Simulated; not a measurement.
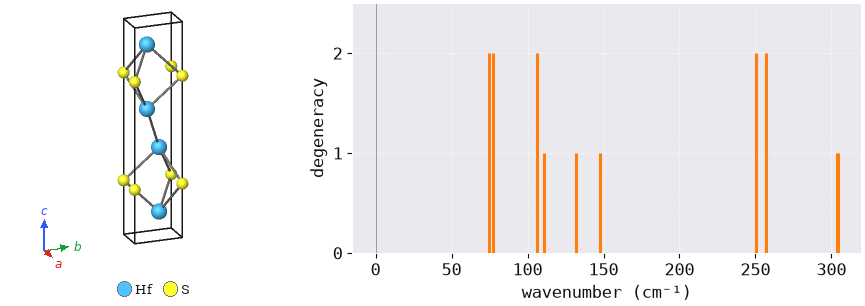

Plotted: zone-centre optical phonon frequencies (the three acoustic modes are left out) for Hf₂S, space group P6_3/mmc (No. 194). The conventional cell is drawn beside the plot.

Structure:
```
Hf S
1.0
     3.38251    0.00000    0.00000
    -1.69126    2.92934    0.00000
     0.00000    0.00000   11.84570
Hf S
4 2
Cartesian
  1.6913 0.9764 10.6538
  0.0000 1.9529 4.7310
  1.6913 0.9764 7.1147
  0.0000 1.9529 1.1919
  0.0000 0.0000 8.8843
  0.0000 0.0000 2.9614
```

Computed with an electronic-structure code: harmonic phonon frequencies at the zone centre with atoms at rest in the given cell, without the long-range term of polar modes, the three translations left out, imaginary frequencies are negative; plane waves with PAW datasets, Γ-centred k mesh. Level: PBE, no spin polarisation.

- wave cutoff: 420 eV
- k mesh: 12×12×4
- occupations: Fermi–Dirac
- smearing width: 0.15 eV
- pressure: 0 GPa
- phonon method: linear response

**Is the structure dynamically stable by these modes?**

No frequency is imaginary, so the structure is stable to these displacements (zone-boundary modes weren't tested here).

**What is the highest frequency?**

The highest mode lies at 304.3 cm⁻¹.

Keep in mind: metal sensitive to the k mesh.

The computed values:

```tsv
frequency (cm⁻¹)
74.5
74.5
77.2
77.2
106.2
106.2
110.8
132.0
147.7
250.3
250.3
257.0
257.0
303.8
304.3
```

The PBE phonon run behind this took 8.8 min of wall time on 2 threads of Intel Xeon Platinum 8259CL (Skylake/Cascade Lake), with a peak memory of 4 GiB. The command was `dft run input.yaml --threads 2 --pin off --max-ram 7168MiB --backend cpu --events-out ev --progress --plain --runs-dir out`. The host was shared, so the time is rough. The program was a development build.
